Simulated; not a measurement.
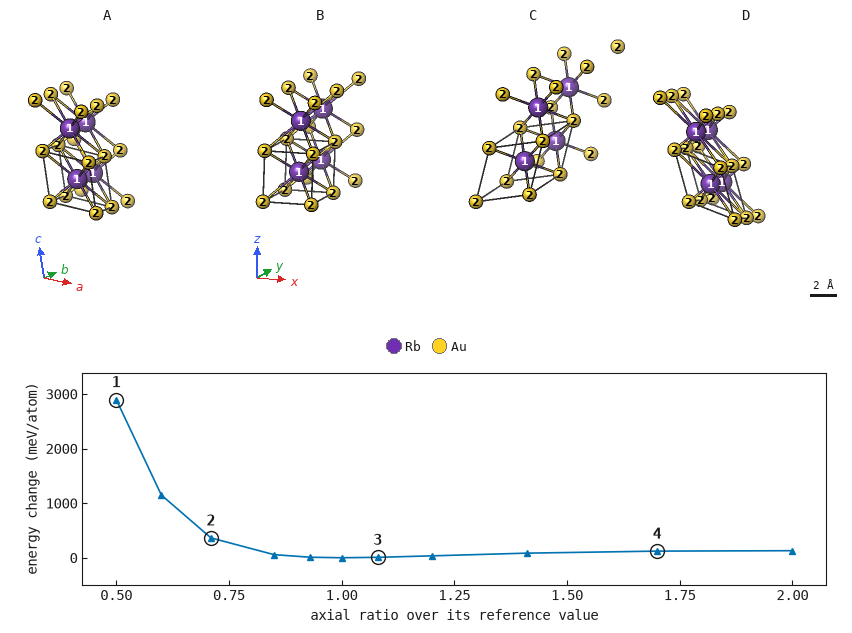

A crystal of RbAu (Pm-3m): the ratio of the cell's length along [111] to its lengths across, counted as 1 for the reference, is changed at fixed volume (a trigonal path), with the atoms kept at their fractional coordinates. x, y and z are the Cartesian axes of the input. The frames are shuffled; the numbered points of the plot belong to them. The picture is a ball-and-stick view of the cell of the calculation, repeated 1 × 2 × 2 with one cell outlined, seen slightly off an axis.

Level of theory: DFT r2SCAN, scalar-relativistic, plane waves, PAW. (plane-wave cutoff 500 eV; k-point mesh 10 × 10 × 10; occupations gaussian; smearing width 0.05 eV; no spin polarisation). Energies (free energies at the smearing named) are counted from the cell as listed in its source, which wasn't relaxed.

**Match the frames to the points.**

Point 1 is frame D (the relative ratio 0.50, 2897 meV/atom); 2 is frame A (the relative ratio 0.71, 363 meV/atom); 3 is frame B (the relative ratio 1.08, 8 meV/atom); 4 is frame C (the relative ratio 1.70, 121 meV/atom). The lowest computed point lies at the relative ratio 1.00 (0 meV/atom). At the ends of the scan the energy is 2897 meV/atom (0.50) and 129 meV/atom (2.00). The distortion takes the space group from Pm-3m to R-3m, except for Fm-3m at 2.00. At the relative ratio 2.00 the cell of the drawing goes a 4.098 → 4.600 Å, b 4.098 → 4.600 Å, c 4.098 → 4.600 Å, α 90.0° → 60.0°, β 90.0° → 60.0°, γ 90.0° → 60.0°. The band gap on the mesh, 0.53 eV in the reference, closes at 0.50, 0.60.

Cost: 10 of the runs behind this (r2SCAN single point; inputs of 2 atoms) needed 8.8 to 25 s of wall time each (median 18 s), on one thread of Arm Neoverse V1. Launch command: `dft run input.yaml --threads 1 --pin off --max-ram 2560MiB --backend cpu --events-out ev --progress --plain --runs-dir out`. The hosts were shared, so the times are rough. The program was a development build.
